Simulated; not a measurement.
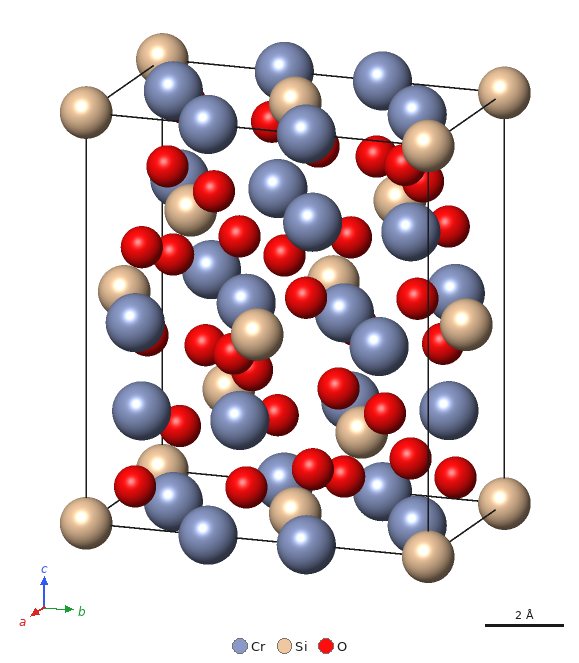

An orthographic spheres-only view of the structure, slightly off an axis. Atoms at the boundary of the conventional unit cell (the box) are drawn once for each face, edge or corner they touch.

Cr$_{2}$SiO$_{4}$, space group Fddd (No. 70), a = 5.64 Å, b = 9.48 Å, c = 11.05 Å, α = 90.00°, β = 90.00°, γ = 90.00°.

The numbers come from an electronic-structure code, DFT, PAW plane waves, PBE+U, using 420 eV cutoff, k-points about 0.35 Å⁻¹ apart, Fermi-Dirac smearing of 0.1 eV, U_eff = 6.20 eV on Cr d, collinear spins. The state is antiferromagnetic, in a cell of 14 atoms.

Question: How large a gap does the method give, if there is one?

Answer: An insulator at this level, with a gap of 3.67 eV on the k-mesh (the true edges may lie between mesh points, so the gap can be somewhat smaller).

Question: What is the computed pressure?

Answer: The computed pressure is 17.9 GPa (compressed: it would expand). The stress isn't hydrostatic: its largest component is 22.6 GPa in size.

The picture shows a structure as deposited in the Crystallography Open Database, scaled to 96.8 % of the listed volume; the geometry isn't optimised. It was the input of a calculation with the program.

At this level of theory the cell isn't at rest (compressed, at 18 GPa and force components up to 0.8 eV/Å), so its distances can differ from those at equilibrium, the more so the softer the solid, and its magnetic state may change on relaxation.

The run behind this (14 atoms in its input) took 2.1 min on 2 threads (processor not recorded). The program was a development build.
